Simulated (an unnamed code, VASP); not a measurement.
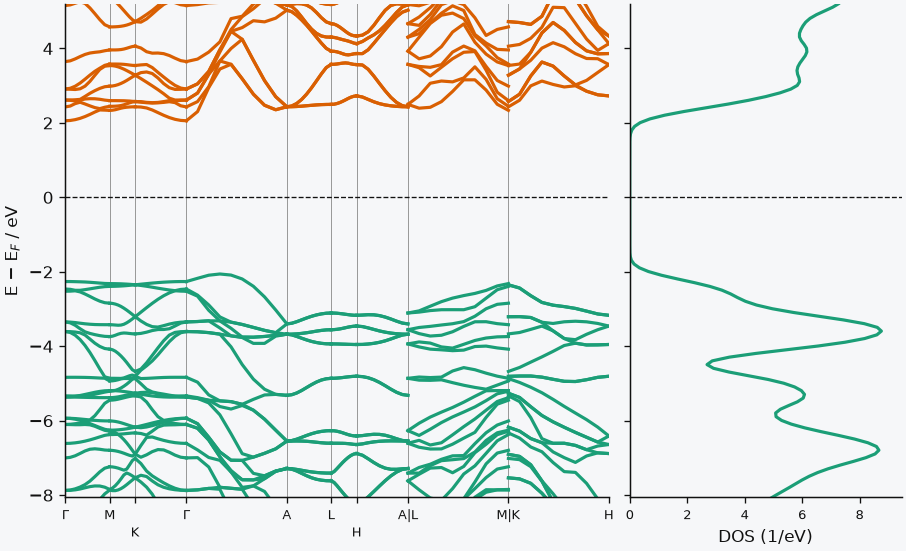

Band structure and density of states. Energies are counted from the Fermi level, put mid-gap where there is a gap. The DOS curve is built from the levels of the k mesh with Gaussians 0.55 eV wide, which also blur the band edges; ripples of that width can come from the mesh.

**Which system does the plot belong to?**
A. rocksalt SrO, space group Fm-3m, 2 atoms in the primitive cell (cubic a = 5.133 Å); PBEsol
B. anatase TiO$_{2}$, space group I4_1/amd, 6 atoms in the primitive cell (a = 3.802 Å, c = 9.708 Å (tetragonal axes)); PBE
C. P, space group P6/mmm, 1 atom in the cell, volume scaled by a factor 1.08 (a = 2.703 Å, c = 2.513 Å (hexagonal axes)); TPSS
D. Si$_{3}$N$_{4}$, space group P6_3/m (No. 176), 14 atoms in the cell (a = 7.660 Å, c = 2.925 Å (hexagonal axes)); PBEsol

D. An insulator. The gap along this path is 4.12 eV and indirect, from the valence-band top between Γ and A to the conduction-band bottom at Γ; the smallest direct gap is 4.32 eV, at Γ. The top valence band spans 1.3 eV and the lowest conduction band 1.5 eV. The direct gaps are 4.32 eV at Γ, 5.89 eV at H and 5.60 eV at L. A hexagonal (primitive) lattice: the path Γ–M–K–Γ–A–L–H–A|L–M|K–H runs through the special points of its Brillouin zone.

VASP 6.6.1; PBEsol, VASP PAW PBE potentials, release 64 (Si, N), no spin polarisation, no spin-orbit coupling, 6×6×12 k mesh, 450 eV cutoff.

The PAW data sets were made with another functional. LDA, GGA and most meta-GGA functionals understate gaps. The cell was derived from a database entry in an earlier step, so it needn't be the measured one.

Wall times: PBEsol band structure in the unnamed code (2 atoms), 6.5 s on one thread. Between them, the runs used 1 to 8 threads or MPI ranks of various AMD EPYC, Arm Neoverse and Intel Xeon processors. The hosts were shared with other jobs. One program was a development build of the unnamed code.
